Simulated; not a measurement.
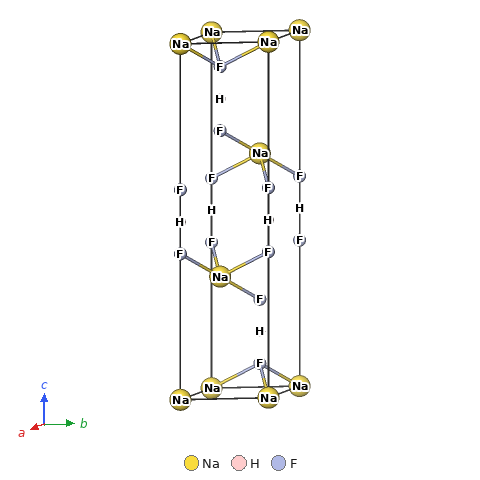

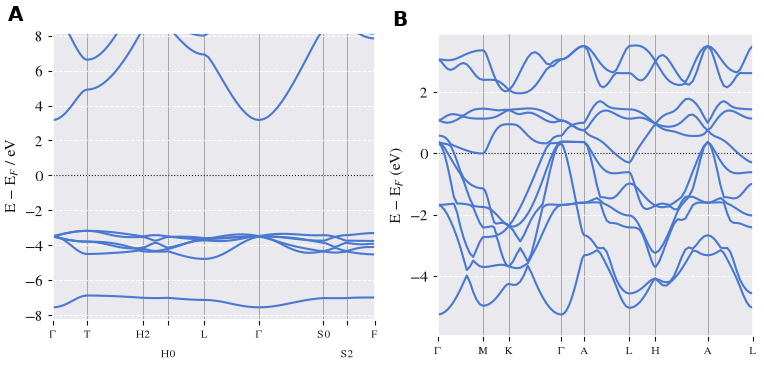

The first picture shows a structure, the second two computed band structures of different materials (energies from the Fermi level, put mid-gap where there is a gap). The structure was calculated with DFT, LDA, all-electron LAPW, scalar-relativistic, no spin polarisation.

### Which plot belongs to the structure shown?

A. The structure is NaHF2, space group R-3m (No. 166), 4 atoms in the cell, and the calculation gives a gap of 6.3 eV. The other plot: B is TiTe2, space group P-3m1 (No. 164), 3 atoms in the cell (PBEsol, metal).

Of two timed runs behind this (inputs of 3 to 4 atoms), the shorter took 1.8 min of wall time and the longer 2.7 min, on one thread of AMD EPYC 7R43 (Zen 3) or Arm Neoverse V1. The hosts were shared, and the program was a development build.
